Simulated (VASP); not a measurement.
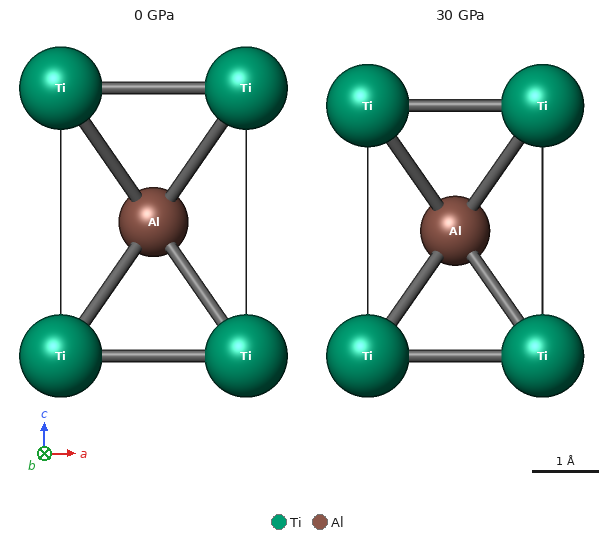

Solid TiAl (set up in P4/mmm), relaxed (cell and atoms) at several target pressures. The picture shows the first and the last member. The picture is a ball-and-stick view of the cell of the calculation, seen along the b axis.

Computed with VASP 6.6.1: PBE, VASP PAW PBE potentials, recommended. (plane-wave cutoff 600 eV; k-point mesh 9 × 9 × 7; occupations fermi-dirac; smearing width 0.05 eV; no spin polarisation)

```json
{"pressure (GPa)": "0", "volume (Å³/atom)": "16.235", "a (Å)": "2.821", "c (Å)": "4.079"}
{"pressure (GPa)": "2", "volume (Å³/atom)": "?", "a (Å)": "?", "c (Å)": "?"}
{"pressure (GPa)": "5", "volume (Å³/atom)": "15.591", "a (Å)": "2.785", "c (Å)": "4.021"}
{"pressure (GPa)": "10", "volume (Å³/atom)": "15.048", "a (Å)": "2.753", "c (Å)": "3.970"}
{"pressure (GPa)": "20", "volume (Å³/atom)": "14.180", "a (Å)": "2.701", "c (Å)": "3.888"}
{"pressure (GPa)": "30", "volume (Å³/atom)": "13.487", "a (Å)": "2.660", "c (Å)": "3.813"}
```

### Fill in the missing row.

Murnaghan's form V = V₀(1 + B′P/B₀)^(−1/B′), with V₀ = 16.235 Å³ from the row at zero pressure, fits the other rows with B₀ = 115 GPa and B′ = 3.47 (largest miss 0.010 Å³). At 2 GPa it gives 16.235 × (1 + 3.47 × 2/115)^(−1/3.47) = 15.963 Å³ per atom. The calculation gives 15.971 Å³/atom (a = 2.807 Å, c = 4.054 Å). The estimate is 0.008 Å³/atom too low. From the first member to the last: Al–Ti 2.853 → 2.678 Å, Ti–Ti 2.821 → 2.660 Å, Al–Al 2.821 → 2.660 Å.

The whole series:

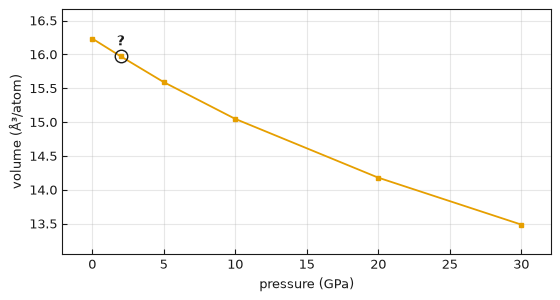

Run times: 6 timed runs behind this (PBE cell relaxation; inputs of 2 atoms) took 69 s to 1.8 min of wall time each (median 93 s), on one MPI rank of Intel Xeon Platinum 8559C (Emerald Rapids). Launch command: `mpirun -np 1 vasp_std > vasp.out`. The hosts were shared with other jobs, which can slow a run.
